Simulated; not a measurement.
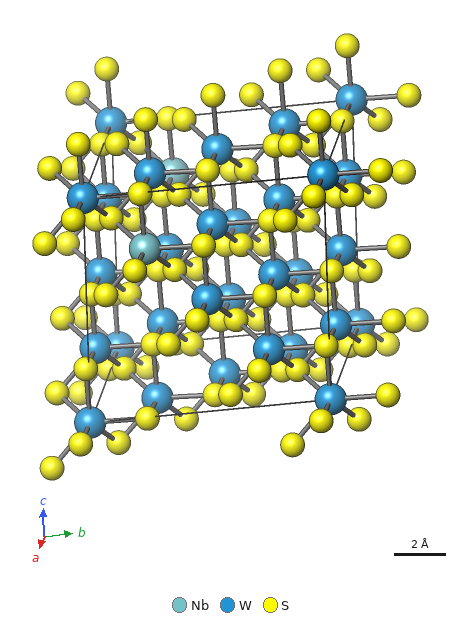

Figure 1. The starting structure (ball-and-stick view of the cell of the calculation, seen at an oblique angle; bonded neighbours outside the cell are drawn too). An atom can appear more than once, as a periodic image. Near neighbours in the periodic cell (some may lie outside the picture): Nb has 6 S at 2.46 Å; W has 6 S at 2.41 to 2.42 Å; S has 3 W at 2.41 to 2.42 Å; S has 1 Nb at 2.46 Å and 2 W at 2.41 Å.

Run report: NbW15S32 (charge +1), geometry relaxation (part 1 of 3)

- system: NbW15S32 (defect cell, 48 atoms in the cell, total charge +1)
- method: DFT PBE, scalar-relativistic, plane waves, PAW, no spin polarisation

The structure derives from a Materials Project entry. It belongs to a series of runs on one base structure; here: Nb on a W site (a), charge +1, atoms relaxed at the host's cell.

### What the program printed
```
Engine: dft, x86_64-unknown-linux-gnu
Pseudopotentials: kind: paw
Pseudopotential: Nb, paw, valence charge 13, recommended cutoff 420 eV (normal), Nb.paw
Pseudopotential: W, paw, valence charge 14, recommended cutoff 420 eV (normal), W.paw
Pseudopotential: S, paw, valence charge 6, recommended cutoff 420 eV (normal), S.paw
Functional definition: PBE
  parameter kappa = 0.804
  parameter beta = 0.06672455060314922
  exchange = pbe_x(kappa = kappa, mu = beta*pi^2/3)
  correlation = pbe_c(beta = beta)
Crystal: 48 atoms, lattice volume = 1052.441 Å³
Basis set: ecut = 420 eV, 20557 PW (Γ), exchange–correlation on 144×144×144 points (8 copies of the dense FFT grid, shifted against one another)
Bands: 255, of which v1, the nominal top of the filled ones, is band 207 counted from 1 (206 counted from 0)
Symmetry: 6 space group operations
Space group: R3m (ITA 160), of the structure as read, at distance tolerance 1.0e-4 Å
k-points: 2 of 8 (time reversal used)
Non-local potential: Nb, projectors of the file, l = 0: 3, l = 1: 2, l = 2: 2, l = 3: 1
Non-local potential: W, projectors of the file, l = 0: 3, l = 1: 2, l = 2: 2, l = 3: 1
Non-local potential: S, projectors of the file, l = 0: 2, l = 1: 2, l = 2: 2
PAW form: soft (Blöchl's): semilocal exchange-correlation on the pseudo side does not see the compensation charge
PAW one-centre angular grid: Nb, 590 points (default); XC on 64 Gauss nodes
PAW one-centre angular grid: W, 590 points (default); XC on 64 Gauss nodes
PAW one-centre angular grid: S, 110 points (default); XC on 64 Gauss nodes
Initial density: superposition of atomic densities (neutral atoms scaled as one to the charged cell's electrons: chi_scale 0, normalization atom), corrected by the library's trained network
Initial wavefunctions: pseudopotential atomic-orbital guess
Functional: x = pbe(κ = 0.804, μ = 0.2195149727645171), c = pbe(β = 0.06672455060314922)
SCF iter   1: F=—  HF=-189239.435597 eV  |F-HF|=—  |Δ(HF+E_count)|=         —  Δρ=1.07e-2  dr2=4.03e0  ethr=1.77e-3  ⟨swp⟩=7.0  Hψ=2128  notcnv=0  defer=44
preconditioner: auto → Resta (q_TF=auto, 2.335 Å⁻¹)  ε∞=6.7  [insulator: Δε(μ)=0.204 eV  Ē_g=8.131 eV  σ=0.010 eV  W_gap=1.00  n_scr=214 (ndim 8)  ℏωp=19.4 eV  f_vac=0.191  D(μ)=0.00/eV (n_scr^D=0)  ε∞_Penn≈6.7]
SCF iter   2: F=—  HF=-189238.885676 eV  |F-HF|=—  |Δ(HF+E_count)|=   5.50e-1  Δρ=4.24e-3  dr2=2.27e-1  ethr=9.74e-4  ⟨swp⟩=3.0  Hψ=753  notcnv=0  defer=83
SCF iter   3: F=—  HF=-189238.864567 eV  |F-HF|=—  |Δ(HF+E_count)|=   2.11e-2  Δρ=1.98e-3  dr2=8.22e-2  ethr=5.49e-5  ⟨swp⟩=2.0  Hψ=683  notcnv=0  defer=83
SCF iter   4: F=—  HF=-189238.862653 eV  |F-HF|=—  |Δ(HF+E_count)|=   1.91e-3  Δρ=1.00e-3  dr2=3.10e-2  ethr=1.99e-5  ⟨swp⟩=2.0  Hψ=605  notcnv=0  defer=83
SCF iter   5: F=—  HF=-189238.859653 eV  |F-HF|=—  |Δ(HF+E_count)|=   3.00e-3  Δρ=3.97e-4  dr2=6.89e-3  ethr=7.48e-6  ⟨swp⟩=2.5  Hψ=658  notcnv=0  defer=83
SCF iter   6: F=—  HF=-189238.862637 eV  |F-HF|=—  |Δ(HF+E_count)|=   2.98e-3  Δρ=1.49e-4  dr2=7.79e-4  ethr=1.66e-6  ⟨swp⟩=2.0  Hψ=724  notcnv=0  defer=83
SCF iter   7: F=—  HF=-189238.862803 eV  |F-HF|=—  |Δ(HF+E_count)|=   1.65e-4  Δρ=1.31e-4  dr2=6.85e-4  ethr=1.88e-7  ⟨swp⟩=2.0  Hψ=719  notcnv=0  defer=83
SCF iter   8: F=-189238.862857 eV  HF=-189238.862841 eV  |F-HF|=1.60e-5  |Δ(HF+E_count)|=   3.87e-5  Δρ=2.70e-5  dr2=1.33e-5  ethr=3.77e-9  ⟨swp⟩=20.0  Hψ=5503  notcnv=0
SCF 1 converged in 8 iterations: F = -189238.862857 eV  dr2 = 1.33e-5
  greatest PAW one-centre occupation: 1.000 electrons in one spin orbital (limit 2), on the W atom at site 14 (counted from 0), in its partial waves of l = 0
relax step   1: F+E_penalty+E_count = -189238.86285719 eV  Δ(F+E_penalty+E_count) = +0.000e0 eV  max|allowed force component| = 1.254e-1 eV/Å  Δτ_max = 0.0000 Å  (8 SCF iters, dr2 threshold 1.56e-5 eV, accepted)
Initial density: handed on by an earlier stage of this run
Initial wavefunctions: those handed on with the density
iter 1 solved again at ethr=8.95e-6 eV; its pass at ethr=3.10e-3 eV (dr2=3.71e-2 eV) is discarded
SCF iter   1: F=—  HF=-189238.862961 eV  |F-HF|=—  |Δ(HF+E_count)|=         —  Δρ=1.22e-3  dr2=3.56e-2  ethr=8.95e-6  ⟨swp⟩=3.0  Hψ=1400  notcnv=0  defer=83
preconditioner: auto → Resta (q_TF=auto, 2.335 Å⁻¹)  ε∞=6.5  [insulator: Δε(μ)=0.133 eV  Ē_g=8.245 eV  σ=0.010 eV  W_gap=1.00  n_scr=214 (ndim 8)  ℏωp=19.4 eV  f_vac=0.193  D(μ)=0.00/eV (n_scr^D=0)  ε∞_Penn≈6.5]
SCF iter   2: F=—  HF=-189238.859954 eV  |F-HF|=—  |Δ(HF+E_count)|=   3.01e-3  Δρ=7.08e-4  dr2=1.03e-2  ethr=8.60e-6  ⟨swp⟩=2.0  Hψ=631  notcnv=0  defer=83
SCF iter   3: F=—  HF=-189238.858978 eV  |F-HF|=—  |Δ(HF+E_count)|=   9.76e-4  Δρ=3.96e-4  dr2=2.19e-3  ethr=2.48e-6  ⟨swp⟩=2.0  Hψ=731  notcnv=0  defer=83
SCF iter   4: F=—  HF=-189238.858751 eV  |F-HF|=—  |Δ(HF+E_count)|=   2.27e-4  Δρ=1.84e-4  dr2=4.97e-4  ethr=5.29e-7  ⟨swp⟩=2.0  Hψ=580  notcnv=0  defer=83
SCF iter   5: F=—  HF=-189238.862176 eV  |F-HF|=—  |Δ(HF+E_count)|=   3.42e-3  Δρ=4.81e-5  dr2=2.90e-5  ethr=1.20e-7  ⟨swp⟩=2.0  Hψ=662  notcnv=0  defer=83
SCF iter   6: F=—  HF=-189238.862175 eV  |F-HF|=—  |Δ(HF+E_count)|=   9.18e-7  Δρ=1.70e-5  dr2=7.35e-6  ethr=7.01e-9  ⟨swp⟩=2.0  Hψ=675  notcnv=0  defer=83
SCF iter   7: F=—  HF=-189238.862175 eV  |F-HF|=—  |Δ(HF+E_count)|=   1.31e-7  Δρ=7.75e-6  dr2=1.79e-6  ethr=1.78e-9  ⟨swp⟩=2.0  Hψ=629  notcnv=0  defer=83
SCF iter   8: F=-189238.862175 eV  HF=-189238.862175 eV  |F-HF|=1.87e-7  |Δ(HF+E_count)|=   1.75e-7  Δρ=3.86e-6  dr2=5.22e-7  ethr=2.38e-10  ⟨swp⟩=17.5  Hψ=4532  notcnv=0
SCF 2 converged in 8 iterations: F = -189238.862175 eV  dr2 = 5.22e-7
  greatest PAW one-centre occupation: 1.000 electrons in one spin orbital (limit 2), on the W atom at site 13 (counted from 0), in its partial waves of l = 0
relax step   2: F+E_penalty+E_count = -189238.86217472 eV  Δ(F+E_penalty+E_count) = +6.825e-4 eV  max|allowed force component| = 1.193e-1 eV/Å  Δτ_max = 0.0195 Å  (8 SCF iters, dr2 threshold 9.83e-7 eV, rejected (line search))
SCF iter   1: F=—  HF=-189238.868376 eV  |F-HF|=—  |Δ(HF+E_count)|=         —  Δρ=7.67e-4  dr2=1.73e-2  ethr=3.12e-5  ⟨swp⟩=3.0  Hψ=906  notcnv=0  defer=83
preconditioner: auto → Resta (q_TF=auto, 2.335 Å⁻¹)  ε∞=6.5  [insulator: Δε(μ)=0.119 eV  Ē_g=8.239 eV  σ=0.010 eV  W_gap=1.00  n_scr=214 (ndim 8)  ℏωp=19.4 eV  f_vac=0.192  D(μ)=0.00/eV (n_scr^D=0)  ε∞_Penn≈6.5]
SCF iter   2: F=—  HF=-189238.867231 eV  |F-HF|=—  |Δ(HF+E_count)|=   1.15e-3  Δρ=4.73e-4  dr2=5.72e-3  ethr=4.17e-6  ⟨swp⟩=2.0  Hψ=722  notcnv=0  defer=83
SCF iter   3: F=—  HF=-189238.866689 eV  |F-HF|=—  |Δ(HF+E_count)|=   5.41e-4  Δρ=2.53e-4  dr2=6.94e-4  ethr=1.38e-6  ⟨swp⟩=2.0  Hψ=616  notcnv=0  defer=83
SCF iter   4: F=—  HF=-189238.866610 eV  |F-HF|=—  |Δ(HF+E_count)|=   7.95e-5  Δρ=8.26e-5  dr2=1.09e-4  ethr=1.68e-7  ⟨swp⟩=2.0  Hψ=662  notcnv=0  defer=83
SCF iter   5: F=—  HF=-189238.866607 eV  |F-HF|=—  |Δ(HF+E_count)|=   2.92e-6  Δρ=2.41e-5  dr2=1.04e-5  ethr=2.63e-8  ⟨swp⟩=2.0  Hψ=649  notcnv=0  defer=83
SCF iter   6: F=—  HF=-189238.870325 eV  |F-HF|=—  |Δ(HF+E_count)|=   3.72e-3  Δρ=9.90e-6  dr2=2.10e-6  ethr=2.51e-9  ⟨swp⟩=3.0  Hψ=717  notcnv=0  defer=83
SCF iter   7: F=—  HF=-189238.870325 eV  |F-HF|=—  |Δ(HF+E_count)|=   2.48e-7  Δρ=5.17e-6  dr2=8.09e-7  ethr=5.06e-10  ⟨swp⟩=2.0  Hψ=646  notcnv=0  defer=83
SCF iter   8: F=—  HF=-189238.870325 eV  |F-HF|=—  |Δ(HF+E_count)|=   1.83e-8  Δρ=2.26e-6  dr2=1.66e-7  ethr=1.95e-10  ⟨swp⟩=2.0  Hψ=645  notcnv=0  defer=83
SCF iter   9: F=—  HF=-189238.870325 eV  |F-HF|=—  |Δ(HF+E_count)|=   3.81e-8  Δρ=1.76e-6  dr2=1.11e-7  ethr=2.42e-11  ⟨swp⟩=16.0  Hψ=3997  notcnv=0
SCF iter  10: F=-189238.870325 eV  HF=-189238.870325 eV  |F-HF|=1.98e-9  |Δ(HF+E_count)|=   4.89e-9  Δρ=5.21e-7  dr2=5.42e-9  ethr=2.42e-11  ⟨swp⟩=9.0  Hψ=3314  notcnv=0
SCF 3 converged in 10 iterations: F = -189238.870325 eV  dr2 = 5.42e-9
relax step   3: F+E_penalty+E_count = -189238.87032523 eV  Δ(F+E_penalty+E_count) = -7.468e-3 eV  max|allowed force component| = 9.541e-3 eV/Å  Δτ_max = 0.0093 Å  (10 SCF iters, accepted)
```

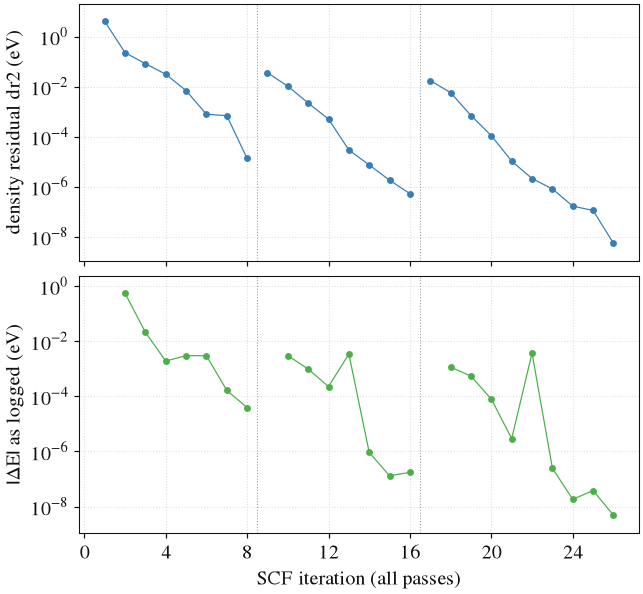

Figure 2. Convergence of the self-consistent field: density residual dr2 and size of the energy change against the SCF iteration. The dotted lines part the SCF passes of the relaxation: geometry steps, rejected trials and re-solves on a re-selected basis. The passes take 8, 8 and 10 iterations.

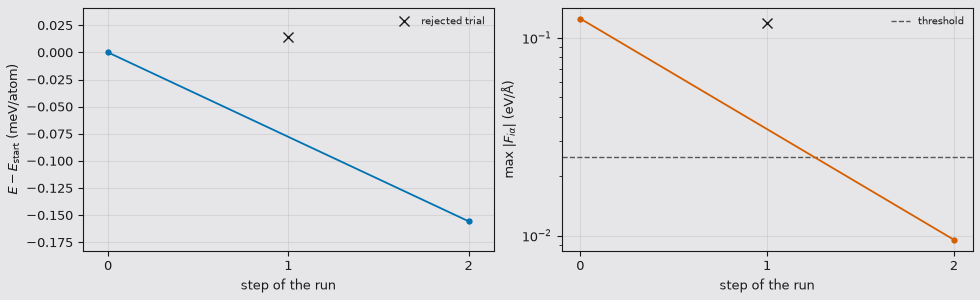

Figure 3. Progress of the relaxation, step by step (the first geometry is step 0 here and step 1 in the log). The largest moves, 0.009 Å, are those of S26, S30, S31, S42, S46 and S47. By element the largest moves are S 0.009 Å, W 0.006 Å. Nb stays in place. The cell doesn't change. Among the contacts that change: W10–S19 2.413 → 2.409 Å. Over 2 geometry steps the energy falls by 0.2 meV per atom. Largest force component: 0.13 eV/Å at the start, 0.0095 eV/Å at the end. The line search rejected the trial step at point 1 (counted from 0) and went back. (Atoms are counted from 1 in the order of the input.)

```
SCF converged after 10 iterations
Free energy (F): -189238.870325 eV
Harris-Foulkes:  -189238.870325 eV  (|F-HF|=1.98e-9)
Internal energy: -189238.870325 eV  (E = F + TS)
E sigma→0 (E₀):  -189238.870325 eV
Fermi energy:    7.774275 eV
--- Per-component energies (eV) ---
  E_band       = -4251.483113
  E_kinetic    = 10574.690772
  E_local      = -43775.714724  (includes V_loc(G=0)·N_el)
  E_nonlocal   = 1031.716196
  E_hartree    = 18326.076700
  E_xc         = -7287.302706
  E_vxc        = -6593.485382  (∫ρ·V_xc dr)
  E_paw        = -150718.344070  (= ΣΔE_a)
  E_vpaw       = -2140.841016  (= ΣTr[D̂ρ^β])
  E_aug_tail   = -0.000886  (compensation charges beyond the density's cutoff)
  E_ewald      = -17389.991608
  E_smearing   = -0.000000  (= −TS)
  E_closure    = -0.000000  (closes the sum)
  E_deformation_potential = 14.412637  (in the stress; not in F)
  Σ components = -189238.870325   (vs F -189238.870325, Δ=0.00e0)
--- Forces (eV/Å), atoms counted from 1 ---
  atom   1  Nb     0.00000000     0.00000000     0.00001419
  atom   2  W      0.00496784    -0.00016171    -0.00023473
  atom   3  W      0.00069500     0.00040126    -0.00002907
  atom   4  W     -0.00262396    -0.00422142    -0.00023473
  atom   5  W      0.00234387     0.00438313    -0.00023473
  atom   6  W     -0.00496784    -0.00016171    -0.00023473
  atom   7  W      0.00000000     0.00216425     0.00017910
  atom   8  W      0.00000000    -0.00080252    -0.00002907
  atom   9  W      0.00187429    -0.00108212     0.00017910
  atom  10  W     -0.00143239    -0.00082699     0.00062140
  atom  11  W     -0.00069500     0.00040126    -0.00002907
  atom  12  W      0.00262396    -0.00422142    -0.00023473
  atom  13  W     -0.00187429    -0.00108212     0.00017910
  atom  14  W      0.00143239    -0.00082699     0.00062140
  atom  15  W      0.00000000     0.00165398     0.00062140
  atom  16  W     -0.00234387     0.00438313    -0.00023473
  atom  17  S     -0.00000000     0.00000000     0.00381379
  atom  18  S      0.00080662    -0.00130899     0.00003413
  atom  19  S      0.00824066     0.00475775     0.00022424
  atom  20  S     -0.00153693    -0.00004406     0.00003413
  atom  21  S     -0.00073031     0.00135305     0.00003413
  atom  22  S     -0.00080662    -0.00130899     0.00003413
  atom  23  S     -0.00000000    -0.00248365     0.00137246
  atom  24  S      0.00000000    -0.00951549     0.00022424
  atom  25  S     -0.00215090     0.00124182     0.00137246
  atom  26  S     -0.00678417    -0.00391684     0.00113551
  atom  27  S     -0.00824066     0.00475775     0.00022424
  atom  28  S      0.00153693    -0.00004406     0.00003413
  atom  29  S      0.00215090     0.00124182     0.00137246
  atom  30  S      0.00678417    -0.00391684     0.00113551
  atom  31  S     -0.00000000     0.00783369     0.00113551
  atom  32  S      0.00073031     0.00135305     0.00003413
  atom  33  S     -0.00000000    -0.00000000    -0.00429446
  atom  34  S      0.00084823    -0.00093835    -0.00003885
  atom  35  S      0.00826258     0.00477040    -0.00013015
  atom  36  S     -0.00123676    -0.00026542    -0.00003885
  atom  37  S     -0.00038852     0.00120377    -0.00003885
  atom  38  S     -0.00084823    -0.00093835    -0.00003885
  atom  39  S      0.00000000    -0.00235648    -0.00132945
  atom  40  S     -0.00000000    -0.00954081    -0.00013015
  atom  41  S     -0.00204077     0.00117824    -0.00132945
  atom  42  S     -0.00699207    -0.00403687    -0.00140497
  atom  43  S     -0.00826258     0.00477040    -0.00013015
  atom  44  S      0.00123676    -0.00026542    -0.00003885
  atom  45  S      0.00204077     0.00117824    -0.00132945
  atom  46  S      0.00699207    -0.00403687    -0.00140497
  atom  47  S     -0.00000000     0.00807374    -0.00140497
  atom  48  S      0.00038852     0.00120377    -0.00003885
  max |Σ_I F_I| component: 1.41e-5 eV/Å
--- Charged-cell corrections in eV (Makov–Payne, q = +1.000 e, ε = [11.589, 11.589, 3.207]) ---
  F (periodic)     = -189238.870325  (uncorrected; the corrections below are reported, never added to it)
  E_corr1          = +0.265606  (monopole, q²α_M/2ε̄L, of the cell on which ε is isotropic)
  F Makov-Payne    = -189238.604719  (F + E_corr1; no measured alignment; for a localised charge, not one spread in a band: unchecked)
  no potential alignment in this run, which stands beside a crystal: run the host's input off dft write-host-input, and read the two finished runs by dft place-levels (neither reads a slab, a wire or a sheet, whose cell leaves a vacuum)
--- Band table (eV) ---
```

A run of the PBE relaxation behind this (48 atoms in its input) needed 1.8 min of wall time on 4 threads of Arm Neoverse V2, with a peak memory of 2.7 GiB. Command: `dft run input.yaml --threads 4 --pin off --max-ram 6144MiB --backend cpu --events-out ev --progress --plain --runs-dir out`. The machine was shared, so the time is rough. The program was a development build.
